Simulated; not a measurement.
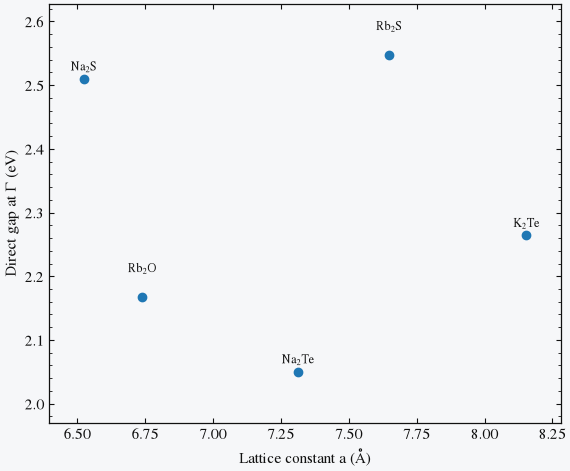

Direct gap at Γ, for five antifluorite-type crystals against the lattice constant, each in its database cell. All by the program (PAW made for the crystal) with PBE, without spin-orbit coupling, no moments; potentials: PAW data sets made for the crystal.

Does the value at Γ follow the lattice constant?

No: there is no clear trend (correlation −0.06). More than one element changes from compound to compound, so size isn't the only cause. The lowest value is 2.05 eV (Na2Te) and the highest 2.55 eV (Rb2S).

| compound | a (Å) | k mesh | Γ (eV) | smallest gap found (eV) |
| --- | --- | --- | --- | --- |
| Na2S | 6.526 | 8×8×8 | 2.51 | 2.51 |
| Rb2O | 6.740 | 6×6×6 | 2.17 | 1.50 |
| Na2Te | 7.314 | 10×10×10 | 2.05 | 2.05 |
| Rb2S | 7.650 | 6×6×6 | 2.55 | 2.12 |
| K2Te | 8.152 | 8×8×8 | 2.26 | 2.21 |

LDA, GGA and most meta-GGA functionals understate gaps. Na2Te and K2Te: spin-orbit coupling is left out, which matters for Te. In Rb2O, Rb2S and K2Te the smallest gap is indirect or lies off these points.

Time and hardware: 5 timed runs behind this (inputs of 3 atoms) took 8 to 12 s of wall time each (median 11 s), on one thread (processor not recorded). The program was a development build.
